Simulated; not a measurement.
A periodic structure is given below.

```
CELL_PARAMETERS angstrom
3.14336 0.00000 0.00000
-1.57168 2.72223 0.00000
0.00000 0.00000 5.09305
ATOMIC_POSITIONS crystal
Al 0.00000 0.00000 0.99931
Ga 0.66667 0.33333 0.49730
N 0.66667 0.33333 0.11220
N 0.00000 0.00000 0.62758
```

Q: Summarise the structure in words.

A: Formula: AlGaN2. It belongs to space group P3m1 (No. 156) and has a primitive hexagonal lattice. The cell comprises 1 formula unit: 1 Al, 1 Ga, 2 N. Al is linked to four N in a tetrahedral arrangement at 1.89 to 1.90 Å. Each Ga atom is coordinated by four N in a tetrahedral arrangement at 1.93 to 1.96 Å. N takes two kinds of site: 1c with three Al and one Ga in a tetrahedral arrangement (1.90 Å to Al, 1.96 Å to Ga); 1a with three Ga and one Al in a tetrahedral arrangement (1.93 Å to Ga, 1.89 Å to Al). The bonds build a three-dimensional framework.

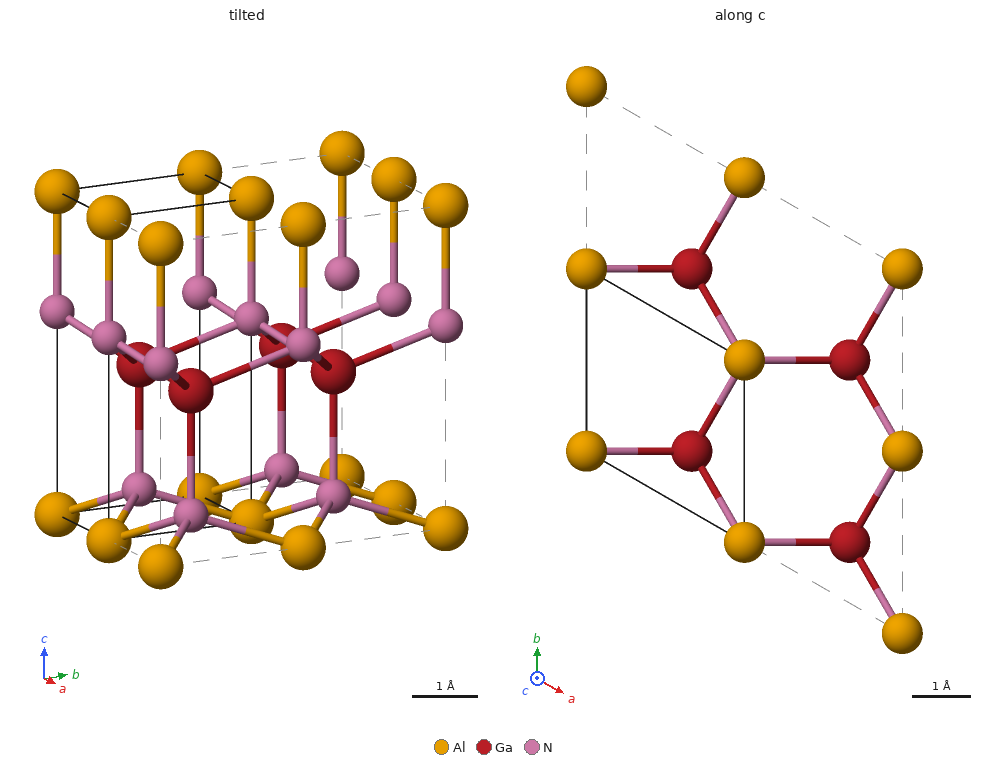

A ball-and-stick rendering, viewed slightly off an axis and along the c axis. The picture spans 2×2×1 cells, one conventional unit cell being drawn with solid lines. Colours: aluminium orange, gallium red, nitrogen pink.

The model was built from a structure listed in the Materials Project. Earlier steps of the study, as a rule a relaxation of our own, may have changed the cell and positions, so they can lie some per cent off the listed ones. A calculation with the program used it as input.

The r2SCAN single point behind this (16 atoms in its input) needed 40 s on 2 threads of AMD EPYC 7R43 (Zen 3), with a peak memory of 1 GiB. Launch command: `dft run input.yaml --threads 2 --pin off --max-ram 5120MiB --backend cpu --events-out ev --progress --plain --runs-dir out`. The host was shared with other jobs. The program was a development build.
